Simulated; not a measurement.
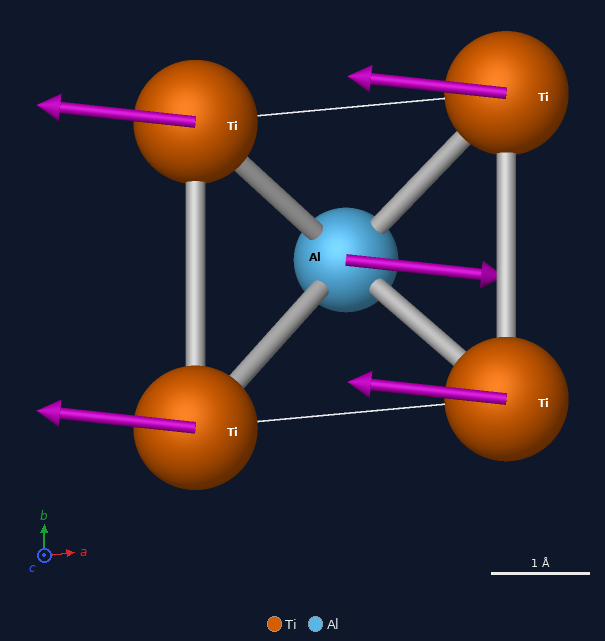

A relaxation of crystalline TiAl (set up in P1). The starting structure is drawn; purple arrows show the displacements (the part carried along by the change of the cell is left out), 50 times their true length.

Style: ball-and-stick. Shown: the cell of the calculation, along the c axis.

Case: all atoms moved at random, sigma 0.02 Å for each component, cell strained at random, sigma 0.06; relaxed back.

Theory: DFT PBEsol, scalar-relativistic, plane waves, PAW.

Input
```yaml
crystal:
  lattice:
    - [3.2050459963, 0.168853387, -0.1893544545]
    - [0.168853387, 3.1521663694, -0.25276627]
    - [-0.1893544545, -0.25276627, 3.1374707495]
  atoms:
    - { symbol: Ti, position: [0.0079856016, -0.0017263393, 0.000656467] }
    - { symbol: Al, position: [0.4920143984, 0.5017263393, 0.499343533] }
basis:
  ecutwfc: 420
kpoints:
  mp_grid: { grid: [10, 10, 10] }
hamiltonian:
  xc: pbesol
scf:
  occupations: { method: gaussian, width: 0.15 }
output:
  forces: true
  stress: true
  eigenvalues: true
relax:
  adjacent_minimum: "off"
  f_tol: 0.01
  max_steps: 80
  cell: { stress_tol: 0.1 }
```

Command:
```bash
dft run input.yaml --threads 2 --pin off --max-ram 5120MiB --backend cpu --events-out ev --progress --plain --runs-dir out
```

What did the optimiser do to the structure, and how much energy did it gain?

The largest moves relative to the cell, 0.033 Å, are those of Ti1 and Al2. Ti1 goes along [−3 1 0]. Largest moves by element: Ti 0.033 Å, Al 0.033 Å. The drawn cell changes as follows: a 3.215 → 4.048 Å (+25.9 %), b 3.167 → 2.792 Å (−11.8 %), c 3.153 → 2.792 Å (−11.5 %), α 99.3° → 90.0°, β 97.0° → 90.0°, γ 83.7° → 90.0°; the volume changes by +0.8 %. Near-neighbour distances that change, for instance: Ti1–Ti1 3.167 → 2.792 Å, Al2–Al2 3.167 → 2.792 Å, Ti1–Al2 3.117 → 2.828 Å, Ti1–Al2 (another image) 2.563 → 2.827 Å. Within 0.06 Å the space group is Cm at the start and P4/mmm at the end; at a tighter tolerance it can be lower. Over 12 accepted moves (15 points after the start) the energy falls by 0.527 eV per cell of the calculation. The largest force component goes from 0.44 to under 0.0001 eV/Å. The pressure goes from 4.55 to 0.02 GPa. The line search rejected the trial step at point 8 of the run, counted from 0. At 2 points the geometry stayed and the basis and grid were re-selected for the new cell (energy shift of 37.9 meV per cell of the calculation at most each time). Cost: 2.5 min on 2 threads of Arm Neoverse V2, on a shared host, peak memory 0.54 GiB.
